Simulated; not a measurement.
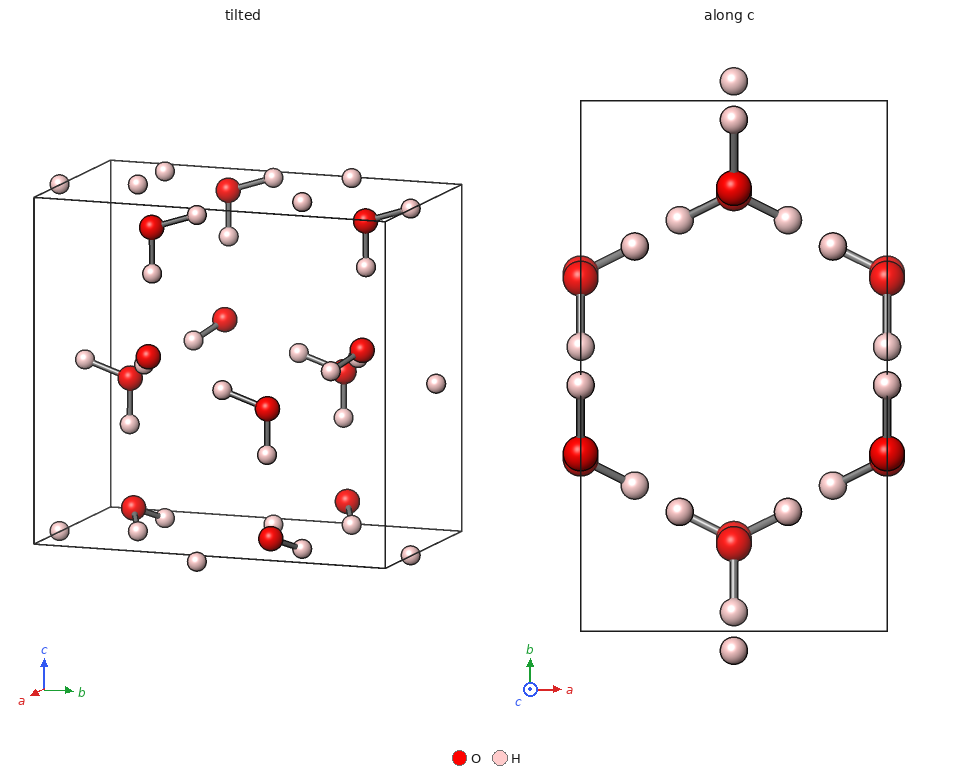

The image is a ball-and-stick drawing of a crystal, viewed slightly off an axis and along the c axis. Thin lines show the conventional unit cell, with boundary atoms drawn in all their periodic places. Cell: a = 4.50 Å, b = 7.79 Å, c = 7.32 Å, α = 90.00°, β = 90.00°, γ = 90.00°.

Provenance: a structure as deposited in the Crystallography Open Database, scaled to 99.6 % of the listed volume; not relaxed. A calculation with the program used it as input.

Q: Characterise what is shown.

A: It has the composition H2O. The atoms follow space group Cmc2_1 (No. 36); the Bravais lattice is base-centred orthorhombic. The cell comprises 8 formula units: 16 H, 8 O. O is linked to two H in a bent arrangement at about 0.9 to 1.1 Å. About every H there is one O at about 0.9 to 1.1 Å. The bonds build separate H2O groups.

Electronic-structure method: DFT, PAW plane waves, r2SCAN. Parameters: a 500 eV plane-wave basis, k-points about 0.23 Å⁻¹ apart, Fermi-Dirac smearing of 0.1 eV, no spin polarisation.

Q: Classify it as metallic or gapped, with the value.

A: An insulator at this level, with a gap of 6.02 eV on the k-mesh.

Q: List the Bader charges.

A: H +0.62 to +0.65 e; O -1.30 to -1.26 e.

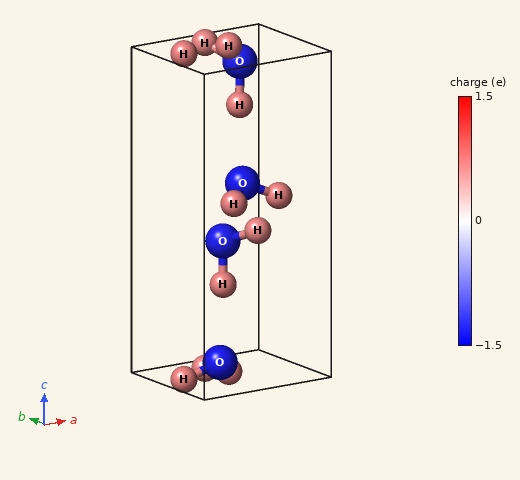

The atoms coloured by those charges. The run's cell of 12 atoms is drawn, so axes and origin can differ from the first picture.

Q: Are forces and stress small enough to call this relaxed?

A: No. The largest force is 2.82 eV/Å, on O. The pressure is 0.4 GPa. The stress isn't hydrostatic: its largest component is 4.5 GPa in size.

Run time: the run behind this (12 atoms in its input) took 3.6 min of wall time on one thread (processor not recorded). The program was a development build.
